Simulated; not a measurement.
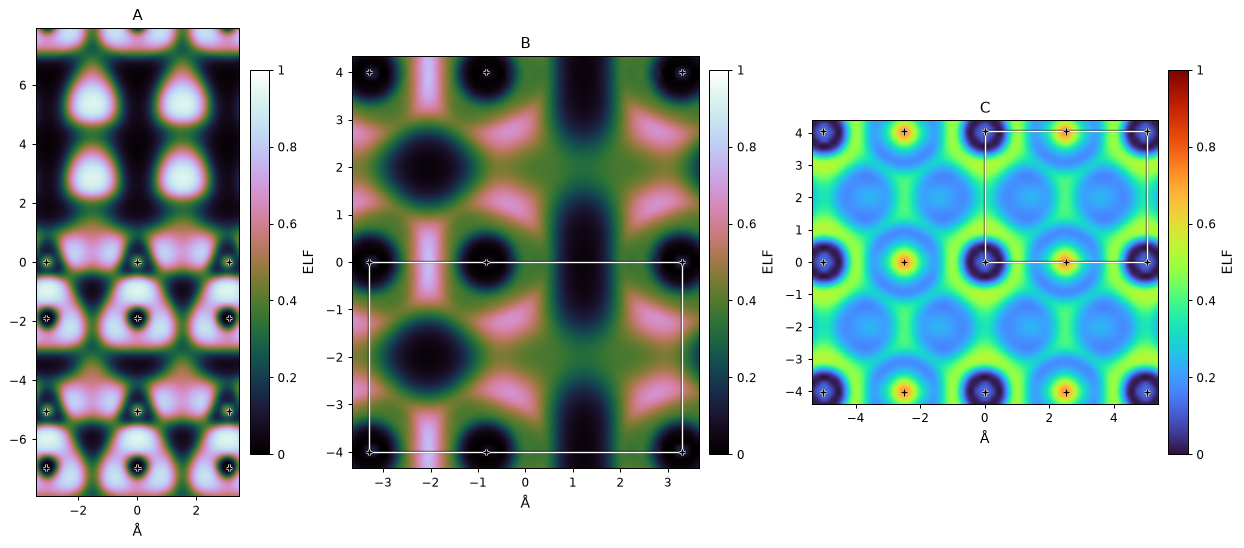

The ELF of 3 systems, each on a plane through atoms (crosses mark nuclei in the plane).

Computed with DFT PBEsol, scalar-relativistic, plane waves, PAW.

System 1: AlNi$_{3}$, the (100) plane of the conventional cell. Space group P6₃/mmc; a cell that goes back to a database of computed crystals (as listed there, or changed since), not necessarily the ambient phase; spin-polarised.

```xyz
8
Lattice="5.0091 0.0000 0.0000 -2.5046 4.3380 0.0000 0.0000 0.0000 4.0403" Properties=species:S:1:pos:R:3 pbc="T T T"
Al    2.5046    1.4460    1.0101
Al    0.0000    2.8920    3.0302
Ni    1.2342    0.7126    3.0302
Ni    3.7749    0.7126    3.0302
Ni    2.5046    2.9129    3.0302
Ni    1.2704    3.6255    1.0101
Ni   -1.2704    3.6255    1.0101
Ni    0.0000    1.4251    1.0101
```

System 2: Ge, the (11̄0) plane of the conventional cell. Space group P6₃/mmc; a cell that goes back to a database of computed crystals (as listed there, or changed since), not necessarily the ambient phase.

```
Ge
1.0
     3.99864    0.00000    0.00000
    -1.99932    3.46292    0.00000
     0.00000    0.00000    6.59206
Ge
4
Direct
  0.66667 0.33333 0.06278
  0.33333 0.66667 0.56278
  0.66667 0.33333 0.43722
  0.33333 0.66667 0.93722
```

System 3: SiC, the (010) plane of the conventional cell. Space group P6₃mc; computed pressure about −3 GPa in this cell.

```
Si C
1.0
     3.09500    0.00000    0.00000
    -1.54750    2.68035    0.00000
     0.00000    0.00000   15.18644
Si C
6 6
Direct
  0.00000 0.00000 0.12504
  0.00000 0.00000 0.62504
  0.33333 0.66667 0.29182
  0.66667 0.33333 0.79182
  0.33333 0.66667 0.95831
  0.66667 0.33333 0.45831
  0.00000 0.00000 0.99969
  0.00000 0.00000 0.49969
  0.33333 0.66667 0.16683
  0.66667 0.33333 0.66683
  0.33333 0.66667 0.83332
  0.66667 0.33333 0.33332
```

**Match each panel to its system.**

Panel A is system 3, SiC: the plane holds Si and C. Si–C (1.90 Å): the ELF peaks at about 0.95 between the atoms: a shared electron pair. Panel B is system 2, Ge: the plane holds Ge. Ge–Ge (2.47 Å): the ELF peaks at about 0.75 between the atoms. Panel C is system 1, AlNi$_{3}$: the plane holds Al and Ni. Al–Ni (2.50 Å): the ELF is about 0.35 at the midpoint.

Wall-clock times: PBEsol cell relaxation (4 atoms), 24 s on 2 threads of Intel Xeon Platinum 8259CL (Skylake/Cascade Lake); PBEsol single point (2 runs, 8 to 12 atoms), 42 to 94 s each on 2 threads of Intel Xeon Platinum 8488C (Sapphire Rapids). Launch command: `dft run input.yaml --threads 2 --pin off --max-ram 5120MiB --backend cpu --events-out ev --progress --plain --runs-dir out`. Each time covers all that its run computed. The hosts were shared with other jobs. The program was a development build.
